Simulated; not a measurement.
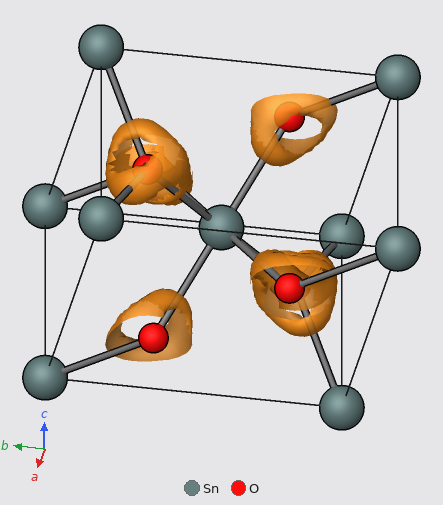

Figure. SnO2. Deformation density (self-consistent density less superposed neutral spherical atoms): orange surfaces at +0.15, none at −0.15 e/Å³, in the conventional cell seen at an oblique angle (the regions close to the nuclei are left out). Cores are masked to 0.9 Å (Sn) and 0.6 Å (O).

Space group P4_2/mnm; the calculation finds a residual pressure of about 11 GPa at this fixed cell.

Theory: DFT PBE, scalar-relativistic, plane waves, PAW.

The plotted fields are those of the smooth pseudo-waves, so they aren't physical inside the PAW spheres.

Read the map: where is density gained and where lost?

O–Sn (2.05 Å): Δρ is +0.03 e/Å³ at the midpoint (close to a masked core, so read it with care). Sn–Sn (3.19 Å): Δρ is −0.04 e/Å³ at the midpoint. Over the whole cell, outside the masked cores, the largest gain lies at the edge of the masked core of O, and the largest loss lies at the edge of the masked core of Sn. In all about 0.34 e an atom is rearranged against the free atoms. Bader charges: Sn +2.51 and O −1.25 e.

The run took 48 s on 2 threads of Intel(R) Xeon(R) Platinum 8259CL CPU @ 2.50GHz (Skylake/Cascade Lake), with other jobs on the host, peak memory 0.47 GiB.
